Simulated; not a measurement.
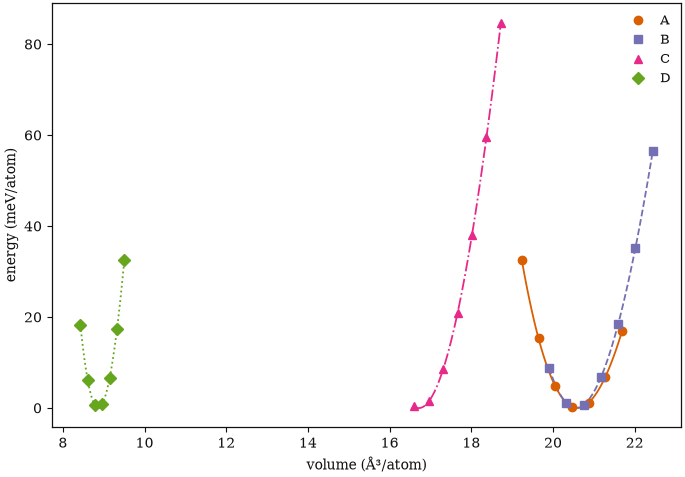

The picture above shows the energy against volume, with one curve for each compound, for BN, TePd, TiAs and TiTe (all in space group P6_3/mmc (No. 194)). The labels are replaced by letters.

Method: all-electron LAPW DFT, no spin polarisation; energies at scaled volumes of the given cell, shape and fractions fixed, counted from the fit's minimum, third-order Birch-Murnaghan fit. Level: LDA.

- occupations: Fermi–Dirac
- smearing width: 0.05 eV
- potentials: all electron LAPW, scalar relativistic

### Which letter stands for which compound?

A: TiTe; B: TePd; C: TiAs; D: BN.

Limits of the calculation: shape and atomic fractions are frozen while scaling, which makes layered, chain and framework solids too stiff.

Run times: 4 timed runs behind this (LDA equation of state; inputs of 4 atoms) took 63 to 97 s of wall time each, on 2 threads of various Arm Neoverse and Intel Xeon processors. The hosts were shared, so the times are rough. The program was a development build.
